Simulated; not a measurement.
# MgGeN2: band edges up the ladder

Aim: the gap, band edges and levels at named points of MgGeN2.

Program: an electronic-structure code. Level of theory: DFT PBEsol, scalar-relativistic, plane waves, PAW. These are calculated values, not measurements.

That is the level of the relaxation; later steps name their own.

1 further run of the same task is left out (set aside as unsound or not needed).

## (1) The starting structure

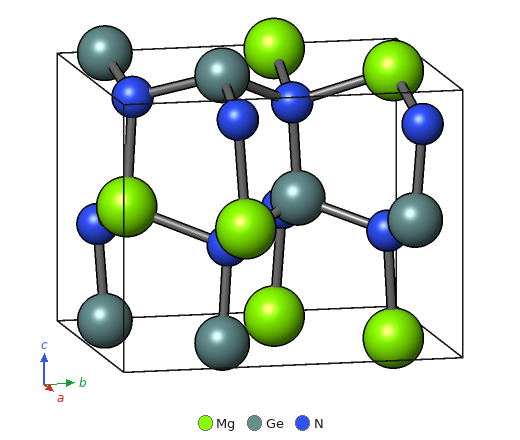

Start, viewed slightly off an axis; magnesium green, germanium teal, nitrogen blue. Atoms on the faces are drawn again on the opposite ones.

As a file:

```
Mg Ge N
1.0
     5.50186    0.00000    0.00000
     0.00000    6.62434    0.00000
     0.00000    0.00000    5.17694
Mg Ge N
4 4 8
Direct
  0.58458 0.87674 0.99977
  0.91542 0.37674 0.49977
  0.41542 0.12326 0.49977
  0.08458 0.62326 0.99977
  0.07356 0.12589 0.00735
  0.92644 0.87411 0.50735
  0.42644 0.62589 0.50735
  0.57356 0.37411 0.00735
  0.60020 0.85628 0.40551
  0.39980 0.14372 0.90551
  0.89980 0.35628 0.90551
  0.10020 0.64372 0.40551
  0.55974 0.39321 0.36736
  0.05974 0.10679 0.36736
  0.94026 0.89321 0.86736
  0.44026 0.60679 0.86736
```

It goes back to an entry of the Materials Project.

It is the result of an earlier relaxation at this level (volume 11.79 Å³/atom; gap on the mesh: 2.74 eV).

## (2) Band edges over the whole zone

input.yaml

```yaml
crystal:
  lattice:
    - [5.5018554377, 0.0, 0.0]
    - [0.0, 6.6243416527, 0.0]
    - [0.0, 0.0, 5.176940048]
  atoms:
    - { symbol: Mg, position: [0.5845846605, 0.8767410584, 0.9997699305] }
    - { symbol: Mg, position: [0.9154153395, 0.3767410584, 0.4997699305] }
    - { symbol: Mg, position: [0.4154153395, 0.1232589416, 0.4997699305] }
    - { symbol: Mg, position: [0.0845846605, 0.6232589416, 0.9997699305] }
    - { symbol: Ge, position: [0.0735634287, 0.1258918198, 0.0073528086] }
    - { symbol: Ge, position: [0.9264365713, 0.8741081802, 0.5073528086] }
    - { symbol: Ge, position: [0.4264365713, 0.6258918198, 0.5073528086] }
    - { symbol: Ge, position: [0.5735634287, 0.3741081802, 0.0073528086] }
    - { symbol: "N", position: [0.6002039568, 0.856278529, 0.405514951] }
    - { symbol: "N", position: [0.3997960432, 0.143721471, 0.905514951] }
    - { symbol: "N", position: [0.8997960432, 0.356278529, 0.905514951] }
    - { symbol: "N", position: [0.1002039568, 0.643721471, 0.405514951] }
    - { symbol: "N", position: [0.5597421723, 0.393209228, 0.3673623099] }
    - { symbol: "N", position: [0.0597421723, 0.106790772, 0.3673623099] }
    - { symbol: "N", position: [0.9402578277, 0.893209228, 0.8673623099] }
    - { symbol: "N", position: [0.4402578277, 0.606790772, 0.8673623099] }
basis:
  ecutwfc: 420
kpoints:
  mp_grid: { grid: [4, 4, 6] }
  band_path: { path: [VBM, CBM], npoints: 2 }
hamiltonian:
  xc: pbesol
scf:
  occupations: { method: gaussian, width: 0.02 }
output:
  forces: true
  stress: true
  eigenvalues: true
```

The run is started by

```sh
dft run input.yaml --threads 8 --pin off --max-ram 22528MiB --backend cpu --events-out ev --progress --plain --runs-dir out
```

What it wrote, cut to the lines that bear on the results:

```text
Warning: RAYON_NUM_THREADS=8 ignored (pool sized by the plan → 8); use --threads N
[...]
Pseudopotentials: kind: paw
Pseudopotential: Mg, paw, valence charge 10, recommended cutoff 420 eV (normal), Mg.paw
Pseudopotential: Ge, paw, valence charge 14, recommended cutoff 420 eV (normal), Ge.paw
Pseudopotential: N, paw, valence charge 5, recommended cutoff 420 eV (normal), N.paw
Functional definition: PBEsol
[...]
Crystal: 16 atoms, lattice volume = 188.680 Å³
Basis set: ecut = 420 eV, 3705 PW (Γ), exchange–correlation on 80×90×72 points (8 copies of the dense FFT grid, shifted against one another)
Bands: 84, of which v1, the nominal top of the filled ones, is band 68 counted from 1 (67 counted from 0)
Symmetry: 4 space group operations
Space group: Pna21 (ITA 33), of the structure as read, at distance tolerance 5.7e-5 Å
k-points: 36 of 96 (time reversal used)
[...]
SCF iter   1: F=—  HF=-27700.804691 eV  |F-HF|=—  |Δ(HF+E_count)|=         —  Δρ=1.08e-2  dr2=2.24e-1  ethr=1.77e-3  ⟨swp⟩=6.0  Hψ=12400  notcnv=0  defer=27
[...]
SCF iter   7: F=-27700.737938 eV  HF=-27700.737938 eV  |F-HF|=2.17e-9  |Δ(HF+E_count)|=   6.40e-8  Δρ=3.59e-6  dr2=2.22e-8  ethr=7.35e-11  ⟨swp⟩=9.7  Hψ=13087  notcnv=0
[...]
NSCF: frozen V_eff on 64 k-points
NSCF: frozen V_eff on 63 k-points
NSCF: frozen V_eff on 8 k-points
NSCF: frozen V_eff on 7 k-points
NSCF: frozen V_eff on 7 k-points
NSCF: frozen V_eff on 7 k-points
NSCF: frozen V_eff on 7 k-points
NSCF: frozen V_eff on 3 k-points
SCF converged after 7 iterations
Free energy (F): -27700.737938 eV
[...]
E sigma→0 (E₀):  -27700.737938 eV
Fermi energy:    9.528019 eV
[...]
--- Forces (eV/Å), atoms counted from 1 ---
  atom   1  Mg    -0.00352165    -0.00264534     0.00211188
  atom   2  Mg     0.00352165    -0.00264534     0.00211188
  atom   3  Mg     0.00352165     0.00264534     0.00211188
  atom   4  Mg    -0.00352165     0.00264534     0.00211188
  atom   5  Ge    -0.00211003    -0.00119241    -0.00097416
  atom   6  Ge     0.00211003     0.00119241    -0.00097416
  atom   7  Ge     0.00211003    -0.00119241    -0.00097416
  atom   8  Ge    -0.00211003     0.00119241    -0.00097416
[...]
--- Stress (GPa, compression-positive) ---
        0.013974       0.000000       0.000000
        0.000000      -0.009704       0.000000
        0.000000       0.000000      -0.008140
  P = ⅓ Tr σ = -0.0013 GPa (-0.013 kbar)
--- Band table (eV; the first three rows and the last of 36) ---
[...]
```

Wall time 50 s (8 threads of AMD EPYC (Zen 3), shared host); peak memory 1.4 GiB.

## (3) Levels with PBEsol on the hybrid's mesh

input.yaml, as its differences from that of step 2:

```diff
@@ -25,4 +25,14 @@
 kpoints:
-  mp_grid: { grid: [4, 4, 6] }
-  band_path: { path: [VBM, CBM], npoints: 2 }
+  mp_grid: { grid: [4, 2, 4] }
+  band_path:
+    path:
+      - [0.0, 0.0, 0.0]
+      - [0.5, 0.0, 0.0]
+      - [0.5, 0.5, 0.0]
+      - [0.0, 0.5, 0.0]
+      - [0.0, 0.0, 0.5]
+      - [0.5, 0.0, 0.5]
+      - [0.5, 0.5, 0.5]
+      - [0.0, 0.5, 0.5]
+    npoints: 1
 hamiltonian:
@@ -31,2 +41,3 @@
   occupations: { method: gaussian, width: 0.02 }
+  n_extra_bands: 11
 output:
```

The run is started by

```sh
dft run input.yaml --threads 8 --pin off --max-ram 22528MiB --backend cpu --events-out ev --progress --plain --runs-dir out
```

What it wrote:

```text
Warning: RAYON_NUM_THREADS=8 ignored (pool sized by the plan → 8); use --threads N
scf.n_extra_bands = 11 over 68 filled bands (N_el = 136.0): the run solves 79 bands
Engine: dft, x86_64-unknown-linux-gnu
[... 5 set-up lines as earlier in the session ...]
  exchange = pbesol_x
  correlation = pbesol_c
Crystal: 16 atoms, lattice volume = 188.680 Å³
Basis set: ecut = 420 eV, 3705 PW (Γ), exchange–correlation on 80×90×72 points (8 copies of the dense FFT grid, shifted against one another)
Bands: 79, of which v1, the nominal top of the filled ones, is band 68 counted from 1 (67 counted from 0)
[... 2 set-up lines as earlier in the session ...]
k-points: 18 of 32 (time reversal used)
Non-local potential: Mg, projectors of the file, l = 0: 3, l = 1: 2, l = 2: 1
Non-local potential: Ge, projectors of the file, l = 0: 2, l = 1: 2, l = 2: 3, l = 3: 1
Non-local potential: N, projectors of the file, l = 0: 2, l = 1: 2, l = 2: 1
PAW form: soft (Blöchl's): semilocal exchange-correlation on the pseudo side does not see the compensation charge
PAW frozen core: Mg, regenerated for the run's functional, and the local potential with it (the file was generated under x = pbe(κ = 0.804, μ = 0.2195149727645171), c = pbe(β = 0.06672455060314922))
PAW frozen core: Ge, regenerated for the run's functional, and the local potential with it (the file was generated under x = pbe(κ = 0.804, μ = 0.2195149727645171), c = pbe(β = 0.06672455060314922))
PAW frozen core: N, regenerated for the run's functional, and the local potential with it (the file was generated under x = pbe(κ = 0.804, μ = 0.2195149727645171), c = pbe(β = 0.06672455060314922))
PAW one-centre angular grid: Mg, 110 points (default); XC on 64 Gauss nodes
PAW one-centre angular grid: Ge, 590 points (default); XC on 64 Gauss nodes
PAW one-centre angular grid: N, 110 points (default); XC on 64 Gauss nodes
Initial density: superposition of atomic densities (neutral atoms: chi_scale 0, normalization atom), corrected by the library's trained network
Initial wavefunctions: pseudopotential atomic-orbital guess
Functional: x = pbesol(κ = 0.804, μ = 0.12345679012345678), c = pbesol(β = 0.046)
SCF iter   1: F=—  HF=-27700.778292 eV  |F-HF|=—  |Δ(HF+E_count)|=         —  Δρ=1.07e-2  dr2=2.16e-1  ethr=1.77e-3  ⟨swp⟩=6.3  Hψ=5861  notcnv=0
preconditioner: auto → Resta (q_TF=auto, 2.583 Å⁻¹)  ε∞=3.2  [insulator: Δε(μ)=2.655 eV  Ē_g=18.455 eV  σ=0.020 eV  W_gap=1.00  n_scr=52 (ndim 8)  ℏωp=27.6 eV  f_vac=0.008  D(μ)=0.00/eV (n_scr^D=0)  ε∞_Penn≈3.2]
SCF iter   2: F=—  HF=-27700.715042 eV  |F-HF|=—  |Δ(HF+E_count)|=   6.33e-2  Δρ=1.58e-3  dr2=2.98e-3  ethr=1.59e-4  ⟨swp⟩=2.1  Hψ=2252  notcnv=0  defer=82
SCF iter   3: F=—  HF=-27700.714449 eV  |F-HF|=—  |Δ(HF+E_count)|=   5.93e-4  Δρ=7.87e-4  dr2=8.28e-4  ethr=2.19e-6  ⟨swp⟩=2.1  Hψ=1949  notcnv=0  defer=82
SCF iter   4: F=—  HF=-27700.714483 eV  |F-HF|=—  |Δ(HF+E_count)|=   3.44e-5  Δρ=2.11e-4  dr2=6.97e-5  ethr=6.09e-7  ⟨swp⟩=2.2  Hψ=2519  notcnv=0  defer=82
SCF iter   5: F=—  HF=-27700.714442 eV  |F-HF|=—  |Δ(HF+E_count)|=   4.19e-5  Δρ=5.71e-5  dr2=5.33e-6  ethr=5.12e-8  ⟨swp⟩=2.0  Hψ=2181  notcnv=0  defer=82
SCF iter   6: F=—  HF=-27700.714444 eV  |F-HF|=—  |Δ(HF+E_count)|=   2.48e-6  Δρ=1.86e-5  dr2=5.24e-7  ethr=3.92e-9  ⟨swp⟩=2.0  Hψ=2255  notcnv=0  defer=82
SCF iter   7: F=—  HF=-27700.714444 eV  |F-HF|=—  |Δ(HF+E_count)|=   4.34e-7  Δρ=8.82e-6  dr2=1.56e-7  ethr=7.35e-11  ⟨swp⟩=10.1  Hψ=5966  notcnv=0
SCF iter   8: F=-27700.714444 eV  HF=-27700.714444 eV  |F-HF|=3.41e-9  |Δ(HF+E_count)|=   2.14e-8  Δρ=2.28e-6  dr2=8.72e-9  ethr=7.35e-11  ⟨swp⟩=4.2  Hψ=4298  notcnv=0
SCF 1 converged in 8 iterations: F = -27700.714444 eV  dr2 = 8.72e-9
NSCF: frozen V_eff on 8 k-points
SCF converged after 8 iterations
Free energy (F): -27700.714444 eV
Harris-Foulkes:  -27700.714444 eV  (|F-HF|=3.41e-9)
Internal energy: -27700.714444 eV  (E = F + TS)
E sigma→0 (E₀):  -27700.714444 eV
Fermi energy:    9.530239 eV
--- Per-component energies (eV) ---
  E_band       = -1706.948955
  E_kinetic    = 1805.253424
  E_local      = -16655.121812  (includes V_loc(G=0)·N_el)
  E_nonlocal   = 2449.220572
  E_hartree    = 6626.444178
  E_xc         = -895.565137
  E_vxc        = -1023.077014  (∫ρ·V_xc dr)
  E_paw        = -10035.739014  (= ΣΔE_a)
  E_vpaw       = -1536.111996  (= ΣTr[D̂ρ^β])
  E_aug_tail   = 0.001822  (compensation charges beyond the density's cutoff)
  E_ewald      = -10999.340463
  E_core_change = 4.131985  (= ΣΔE_core)
  E_smearing   = -0.000000  (= −TS)
  E_closure    = -0.000000  (closes the sum)
  Σ components = -27700.714444   (vs F -27700.714444, Δ=0.00e0)
--- Forces (eV/Å), atoms counted from 1 ---
  atom   1  Mg    -0.00789917    -0.00293449    -0.00086961
  atom   2  Mg     0.00789917    -0.00293449    -0.00086961
  atom   3  Mg     0.00789917     0.00293449    -0.00086961
  atom   4  Mg    -0.00789917     0.00293449    -0.00086961
  atom   5  Ge    -0.00292845    -0.00229731    -0.00183759
  atom   6  Ge     0.00292845     0.00229731    -0.00183759
  atom   7  Ge     0.00292845    -0.00229731    -0.00183759
  atom   8  Ge    -0.00292845     0.00229731    -0.00183759
  atom   9  N     -0.00033735    -0.00233968     0.00755193
  atom  10  N      0.00033735     0.00233968     0.00755193
  atom  11  N      0.00033735    -0.00233968     0.00755193
  atom  12  N     -0.00033735     0.00233968     0.00755193
  atom  13  N     -0.01406472    -0.00113804    -0.00482759
  atom  14  N     -0.01406472     0.00113804    -0.00482759
  atom  15  N      0.01406472    -0.00113804    -0.00482759
  atom  16  N      0.01406472     0.00113804    -0.00482759
  max |Σ_I F_I| component: 6.85e-5 eV/Å
--- Stress (GPa, compression-positive) ---
       -0.063912       0.000000       0.000000
        0.000000       0.097933       0.000000
        0.000000       0.000000      -0.065009
  P = ⅓ Tr σ = -0.0103 GPa (-0.103 kbar)
--- Band table (eV; the first three rows and the last of 18) ---
  k-point 0: bands = ["-64.4235", "-64.4225", "-64.4224", "-64.4214", "-31.3975", "-31.3946", "-31.3914", "-31.3833", "-31.3826", "-31.3771", "-31.3719", "-31.3713", "-31.3606", "-31.3571", "-31.3558", "-31.3521", "-15.2925", "-15.2915", "-15.2806", "-15.2621", "-15.2618", "-15.2390", "-15.2363", "-15.2050", "-15.2023", "-15.1911", "-15.1905", "-15.1846", "-15.1463", "-15.1345", "-15.1338", "-15.1207", "-15.1202", "-15.1181", "-15.1111", "-15.1075", "-7.7048", "-6.2159", "-6.0899", "-4.6599", "-4.6441", "-4.4723", "-4.3351", "-4.3125", "-0.3725", "1.1946", "1.9577", "3.2074", "3.4062", "3.5335", "3.6558", "3.9409", "4.6918", "4.7392", "5.1704", "5.7529", "6.3078", "6.3372", "6.5500", "6.6186", "6.7866", "6.8200", "7.5893", "7.5977", "7.6460", "7.9214", "8.0738", "8.1623", "10.8982", "13.1787", "13.3086", "13.7059", "14.1209", "14.1476", "14.1531", "14.9654", "15.3803", "16.0653", "16.6034"]
  k-point 1: bands = ["-64.4233", "-64.4226", "-64.4223", "-64.4216", "-31.3971", "-31.3950", "-31.3903", "-31.3845", "-31.3815", "-31.3767", "-31.3742", "-31.3730", "-31.3591", "-31.3560", "-31.3556", "-31.3524", "-15.2895", "-15.2854", "-15.2817", "-15.2624", "-15.2619", "-15.2456", "-15.2335", "-15.2077", "-15.2017", "-15.1924", "-15.1898", "-15.1857", "-15.1417", "-15.1325", "-15.1308", "-15.1227", "-15.1215", "-15.1187", "-15.1139", "-15.1091", "-7.4898", "-6.3075", "-6.0029", "-4.7428", "-4.6886", "-4.6198", "-4.4829", "-4.4362", "-0.1689", "1.3751", "1.7581", "2.8489", "3.5762", "3.6403", "3.7312", "4.5898", "4.6677", "4.7606", "5.3956", "5.4324", "6.0602", "6.4179", "6.8298", "6.8427", "6.9280", "7.0790", "7.2018", "7.4948", "7.6435", "7.8140", "7.8295", "7.9948", "11.8703", "12.7326", "13.0599", "13.3078", "14.1889", "14.4062", "14.6862", "14.8000", "15.8285", "15.8391", "15.8854"]
  k-point 2: bands = ["-64.4229", "-64.4229", "-64.4220", "-64.4220", "-31.3961", "-31.3961", "-31.3875", "-31.3875", "-31.3784", "-31.3784", "-31.3753", "-31.3753", "-31.3570", "-31.3570", "-31.3535", "-31.3535", "-15.2851", "-15.2851", "-15.2685", "-15.2685", "-15.2602", "-15.2602", "-15.2205", "-15.2205", "-15.1963", "-15.1963", "-15.1879", "-15.1879", "-15.1314", "-15.1314", "-15.1272", "-15.1272", "-15.1233", "-15.1233", "-15.1130", "-15.1130", "-6.9207", "-6.9207", "-5.4187", "-5.4187", "-4.6577", "-4.6577", "-4.5392", "-4.5392", "0.4586", "0.4586", "2.4003", "2.4003", "3.8563", "3.8563", "4.2578", "4.2578", "5.0760", "5.0760", "5.2562", "5.2562", "6.0480", "6.0480", "6.5363", "6.5363", "7.3314", "7.3314", "7.3932", "7.3932", "7.7705", "7.7705", "7.8128", "7.8128", "12.7804", "12.7804", "12.9898", "12.9898", "14.0035", "14.0035", "14.4744", "14.4744", "15.8708", "15.8708", "16.1134"]
  k-point 17: bands = ["-64.4225", "-64.4225", "-64.4225", "-64.4225", "-31.3921", "-31.3921", "-31.3905", "-31.3905", "-31.3792", "-31.3792", "-31.3769", "-31.3769", "-31.3549", "-31.3549", "-31.3542", "-31.3542", "-15.2863", "-15.2863", "-15.2790", "-15.2790", "-15.2378", "-15.2378", "-15.2360", "-15.2360", "-15.1957", "-15.1957", "-15.1823", "-15.1823", "-15.1353", "-15.1353", "-15.1316", "-15.1316", "-15.1161", "-15.1161", "-15.1126", "-15.1126", "-6.2083", "-6.2083", "-6.1909", "-6.1909", "-4.7342", "-4.7342", "-4.7288", "-4.7288", "1.5194", "1.5194", "1.8057", "1.8057", "4.0310", "4.0310", "4.4834", "4.4834", "5.3118", "5.3118", "5.5745", "5.5745", "6.0038", "6.0038", "6.1348", "6.1348", "6.6281", "6.6281", "7.1582", "7.1582", "7.7268", "7.7268", "7.7327", "7.7327", "13.3652", "13.3652", "13.7509", "13.7509", "13.8742", "13.8742", "14.1219", "14.1219", "15.4053", "15.4053", "15.6666"]
```

Run time: 11 s. Hardware: 8 threads of AMD EPYC (Zen 3), shared host; peak memory 0.99 GiB.

Levels at named points, in eV from the top of the last band filled by count:

```tsv
point	band 66	band 67	band 68	band 69	band 70	band 71
Γ	-0.24	-0.09	0.00	2.74	5.02	5.15
X	-0.30	-0.27	-0.27	4.70	4.70	4.85
S	-0.50	-0.45	-0.45	5.38	5.38	5.64
Y	-0.60	-0.30	-0.30	4.53	4.53	5.25
Z	-0.39	-0.35	-0.35	4.62	4.62	4.83
U	-0.50	-0.50	-0.50	4.63	4.63	4.63
R	-0.44	-0.43	-0.43	5.20	5.20	5.59
T	-0.66	-0.17	-0.17	5.30	5.30	5.60
```

(Continued in part 2 of 2.)
